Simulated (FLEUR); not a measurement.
# Energy of TaSe₂ along an even scaling of the cell

System: TaSe₂ (3 atoms in the cell).
Method: Kohn-Sham DFT of a periodic cell, PBE, all-electron, no spin polarisation (FLEUR MaX-R8.1 (later development tree)).

The 7 runs differ only in the geometry, by an even scaling of the cell at fixed fractional positions. The structure derives from a Materials Project entry.

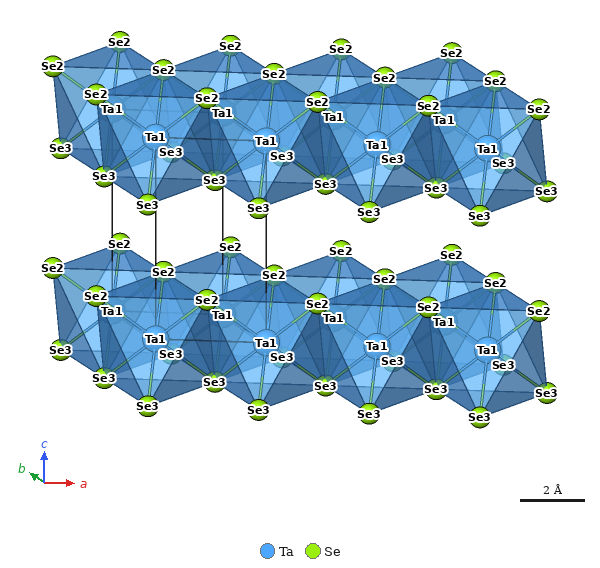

Figure 1. The structure of run 4 (polyhedral view of the cell of the calculation, repeated 3 × 1 × 1, seen slightly off an axis; polyhedra are completed across the faces of the cell; atoms are numbered from 1 in the order of the input).

### Input of run 4
```
<?xml version="1.0" encoding="UTF-8" standalone="no"?>
<fleurInput fleurInputVersion="0.39">
   <comment>
      TaSe2                                                                                               
   </comment>
   <calculationSetup>
      <cutoffs Kmax="4.97" Gmax="15.4" GmaxXC="15.4" numbands="0"/>
      <scfLoop itmax="60" minDistance="0.00001" maxIterBroyd="15" imix="Anderson" alpha="0.05" precondParam="0.0" spinf="2.0" sdNocoIR="T"/>
      <coreElectrons ctail="T" frcor="F" kcrel="0" coretail_lmax="0"/>
      <xcFunctional name="pbe" relativisticCorrections="F"/>
      <magnetism jspins="1"/>
      <soc l_soc="F" theta="0.0" phi="0.0" spav="F"/>
      <expertModes spex="0" secvar="F"/>
      <geometryOptimization l_f="T" forcealpha="1.0" forcemix="BFGS" epsdisp="0.0005" epsforce="0.0002"/>
      <ldaU l_linMix="F" mixParam="0.05" spinf="1.0"/>
   </calculationSetup>
   <cell>
      <bzIntegration valenceElectrons="59.0" mode="hist" fermiSmearingEnergy="0.00183747">
         <kPointListSelection listName="default-1"/>
         <!-- k-points included here -->
         <xi:include xmlns:xi="http://www.w3.org/2001/XInclude" href="kpts.xml"> </xi:include>
      </bzIntegration>
      <!-- symmetry operations included here -->
      <xi:include xmlns:xi="http://www.w3.org/2001/XInclude" href="sym.xml"> </xi:include>
      <bulkLattice scale="1.0">
         <bravaisMatrix>
            <row-1>    6.6326508514281111     0.0000000000000000     0.0000000000000000</row-1>
            <row-2>   -3.3163254258085417     5.7440441317789874     0.0000000000000000</row-2>
            <row-3>    0.0000000000000000     0.0000000000000000    12.4714343587251157</row-3>
         </bravaisMatrix>
      </bulkLattice>
   </cell>
   <atomSpecies>
      <species name="Tantalum (Ta)" element="Ta" atomicNumber="73">
         <mtSphere radius="2.44" gridPoints="829" logIncrement="0.016"/>
         <atomicCutoffs lmax="10" lnonsphr="8"/>
         <electronConfig flipSpins="F">
            <coreConfig>(1s1/2) (2s1/2) (2p1/2) (2p3/2) (3s1/2) (3p1/2) (3p3/2) (4s1/2) (3d3/2) (3d5/2) (4p1/2) (4p3/2) (4d3/2) (4d5/2)</coreConfig>
            <valenceConfig>(5s1/2) (5p1/2) (5p3/2) (6s1/2) (4f5/2) (4f7/2) (5d3/2) (5d5/2)</valenceConfig>
            <stateOccupation state="(5d3/2)" spinUp="0.600000" spinDown="0.600000"/>
            <stateOccupation state="(5d5/2)" spinUp="0.900000" spinDown="0.900000"/>
         </electronConfig>
         <energyParameters s="6" p="6" d="5" f="4"/>
         <lo type="SCLO" l="0" n="5" eDeriv="0"/>
         <lo type="SCLO" l="1" n="5" eDeriv="0"/>
         <lo type="SCLO" l="2" n="5" eDeriv="2"/>
         <lo type="SCLO" l="3" n="4" eDeriv="2"/>
      </species>
      <species name="Selenium (Se)" element="Se" atomicNumber="34">
         <mtSphere radius="1.97" gridPoints="675" logIncrement="0.018"/>
         <atomicCutoffs lmax="8" lnonsphr="6"/>
         <electronConfig flipSpins="F">
            <coreConfig>(1s1/2) (2s1/2) (2p1/2) (2p3/2) (3s1/2) (3p1/2) (3p3/2)</coreConfig>
            <valenceConfig>(3d3/2) (3d5/2) (4s1/2) (4p1/2) (4p3/2)</valenceConfig>
            <stateOccupation state="(4p1/2)" spinUp="0.666667" spinDown="0.666667"/>
            <stateOccupation state="(4p3/2)" spinUp="1.333333" spinDown="1.333333"/>
         </electronConfig>
         <energyParameters s="4" p="4" d="4" f="4"/>
         <lo type="SCLO" l="2" n="3" eDeriv="0"/>
         <lo type="SCLO" l="0" n="4" eDeriv="2"/>
         <lo type="SCLO" l="1" n="4" eDeriv="2"/>
         <lo type="SCLO" l="3" n="4" eDeriv="2"/>
      </species>
   </atomSpecies>
   <atomGroups>
      <atomGroup species="Tantalum (Ta)">
         <relPos label="                   1">.0000000000 .0000000000 .0000000000</relPos>
         <force calculate="T" relaxXYZ="TTT"/>
      </atomGroup>
      <atomGroup species="Selenium (Se)">
         <relPos label="                   2">1.000/3.000 -1.000/3.000 .2466072700</relPos>
         <relPos label="                   3">-1.000/3.000 1.000/3.000 -.2466072700</relPos>
         <force calculate="T" relaxXYZ="TTT"/>
      </atomGroup>
   </atomGroups>
   <output dos="F" band="F" slice="F">
      <checks vchk="F" cdinf="F"/>
      <bandDOS minEnergy="-.5*Htr" maxEnergy="0.5*Htr" sigma="0.015" storeEVData="T"/>
      <vacuumDOS vacdos="F" integ="F" star="F" nstars="0" locx1="0.0" locy1="0.0" locx2="0.0" locy2="0.0" nstm="0" tworkf="0.0"/>
      <unfoldingBand unfoldBand="F" supercellX="1" supercellY="1" supercellZ="1"/>
      <plotting iplot="0" polar="F">
         <plot TwoD="T" vec1="  1.0  0.0  0.0" vec2="  0.0  1.0  0.0" vec3="  0.0  0.0  1.0" zero="  0.0  0.0  0.0" file="plot"/>
      </plotting>
      <chargeDensitySlicing numkpt="0" minEigenval="0.0" maxEigenval="0.0" nnne="0" pallst="F"/>
      <specialOutput eonly="F"/>
      <moessbauerParams electricFieldGradient="T" isomerShift="T" coreHyperfine="T" valenceHyperfine="T"/>
      <magneticCircularDichroism mcd="F" energyLo="-10.0" energyUp="0.0"/>
   </output>
  <!-- We include the file relax.xml here to enable relaxations (see documentation) -->
  <xi:include xmlns:xi="http://www.w3.org/2001/XInclude" href="relax.xml"> <xi:fallback/> </xi:include>
</fleurInput>
```

Command:
```bash
inpgen -f crystal.txt -profile fastHighL; fleur_MPI
```

Run 2 has the same physical settings and fractional positions; its lattice vectors (Å) are:
```
   3.462411    0.000000    0.000000
  -1.731206    2.998536    0.000000
   0.000000    0.000000    6.510404
```

### Results, with one run withheld

```tsv
run	volume per atom (Å³)	free energy per atom, from the lowest run given (meV)
1	22.061	43.14
2	22.531	?
3	23.000	8.03
4	23.469	0.94
5	23.939	0.00
6	24.408	4.56
7	24.878	14.04
```

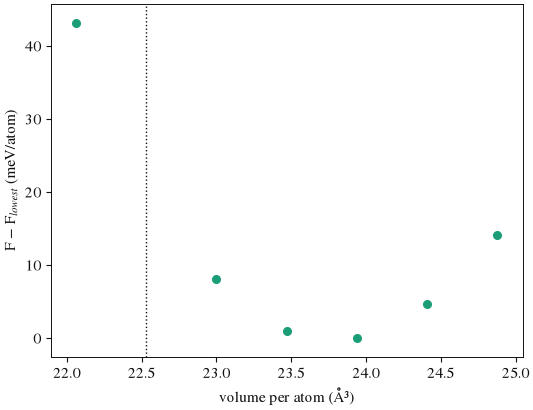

Figure 2. Free energy per atom of the runs given; the dotted line marks run 2.

Fit the runs given and predict run 2.

A cubic polynomial in V^(−2/3) (the Birch–Murnaghan form), fitted to the 6 runs given, misses them by at most 0.02 meV per atom. With x = V^(−2/3) − 0.12156 Å⁻², it reads F = 0.13528 + 1424.4 x + 1.1245e+06 x² + 1.0405e+06 x³ (meV per atom). At run 2 it gives 21.81 meV per atom, and the run itself gives 21.84. The fit has its minimum at 23.780 Å³ per atom, where V d²F/dV² gives 98.3 GPa. Cell shape and fractional positions are held, so this is the stiffness under even scaling; the relaxed bulk modulus wasn't computed and can be far lower in a crystal of layers, chains or molecules like this one.

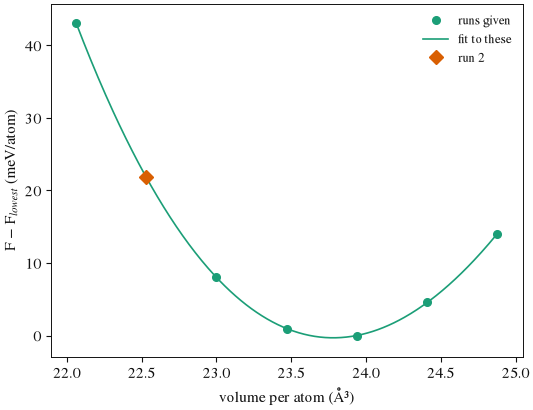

Figure 3. The fit and the withheld run.

### Output (run 2)
```
Welcome to FLEUR        (www.flapw.de)
      MaX-Release 8.1          (www.max-centre.eu)

 ========== k-point set info ==========
 Selected k-point list: default-1
 k-point list type: mesh
 9 x 9 x 4
 Number of k points: 43

 ------------Calculation Setup---------------------------
 Number of MPI-tasks      :            1
 Number of PE/node        :            1
 Number of OMP-threads    :            1
 Most efficient MPI parallelization for:
           1          43
 Additional eigenvalue parallelization possible
 Number of basis functions:         1047
 Approximate size of matrices (H+S) per k-point:         0.016 GB
 --------------------------------------------------------

 Iteration:     1   Distance:       7.98843258 me/bohr^3

 Iteration:     2   Distance:       7.27563303 me/bohr^3

 Iteration:     3   Distance:       3.61054767 me/bohr^3

 Iteration:     4   Distance:       1.49606497 me/bohr^3

 Iteration:     5   Distance:       1.19240788 me/bohr^3

 Iteration:     6   Distance:       0.69584713 me/bohr^3

 Iteration:     7   Distance:       0.22661503 me/bohr^3

 Iteration:     8   Distance:       0.19805868 me/bohr^3

 Iteration:     9   Distance:       0.05622489 me/bohr^3

 Iteration:    10   Distance:       0.05428058 me/bohr^3

 Iteration:    11   Distance:       0.00831149 me/bohr^3

 Iteration:    12   Distance:       0.00302900 me/bohr^3

 Iteration:    13   Distance:       0.00144124 me/bohr^3

 Iteration:    14   Distance:       0.00028131 me/bohr^3

 Iteration:    15   Distance:       0.00026013 me/bohr^3

 Iteration:    16   Distance:       0.00021030 me/bohr^3

 Iteration:    17   Distance:       0.00010938 me/bohr^3

 Iteration:    18   Distance:       0.00005418 me/bohr^3

 Iteration:    19   Distance:       0.00001608 me/bohr^3

 Iteration:    20   Distance:       0.00000921 me/bohr^3

 ********************************************************************
 Run finished successfully
 Stop message:
   all done
 ********************************************************************
```

Notes: Spin–orbit coupling is left out, which matters for Ta.

Wall-clock times with 3 atoms in the input: PBE equation of state (6 runs), 4.2 to 5 min each; PBE single point, 7.3 min. They ran on one thread of Intel Xeon Platinum 8375C (Ice Lake). This isn't a like-for-like benchmark. The hosts were shared with other jobs, which can slow a run.
